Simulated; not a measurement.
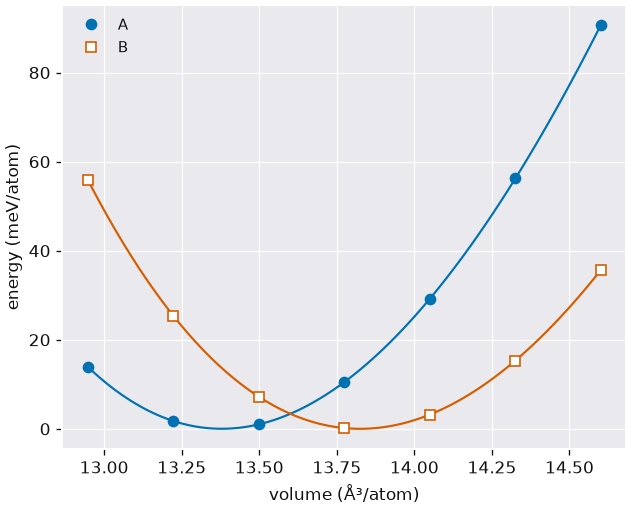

The figure compares two calculations of the energy against volume, each curve from its own zero. The first is for Ta₂C, space group P-3m1 (No. 164).

The cell holds 3 atoms.

Computed with an electronic-structure code: plane-wave DFT, no spin polarisation; energies at scaled volumes of the given cell, shape and fractions fixed, counted from the fit's minimum, third-order Birch-Murnaghan fit. Level: r2SCAN.

k mesh 10×10×6; occupations Fermi–Dirac; smearing width 0.05 eV; potentials built-in PAW; wave cutoff 500 eV; density cutoff 2000 eV.

In the second, the level changes from r2SCAN to LDA. The second calculation uses wave cutoff 420.0 eV.

### Which of A and B is the second calculation, and what did the change do?

A. The equilibrium volume falls from 13.82 to 13.38 Å³/atom (−3.2 %) and the bulk modulus rises from 288 to 302 GPa (+4.9 %).

For both, limits of the calculation: the atomic fractions, and in a volume scan the shape, are frozen while scaling, which makes layered, chain and framework solids too stiff.

V0 and the bulk modulus come from third-order Birch–Murnaghan fits.

Timing: 16 timed runs behind this (inputs of 3 atoms) needed 0.54 to 9.9 s of wall time each (median 1.3 s), on 2 threads of AMD EPYC 9R45 (Zen 5). Of these: LDA single point (7 runs), 0.54 to 0.77 s each; r2SCAN equation of state, 9.9 s. The times give a sense of scale, and aren't a controlled comparison. The hosts were shared, and the program was a development build.
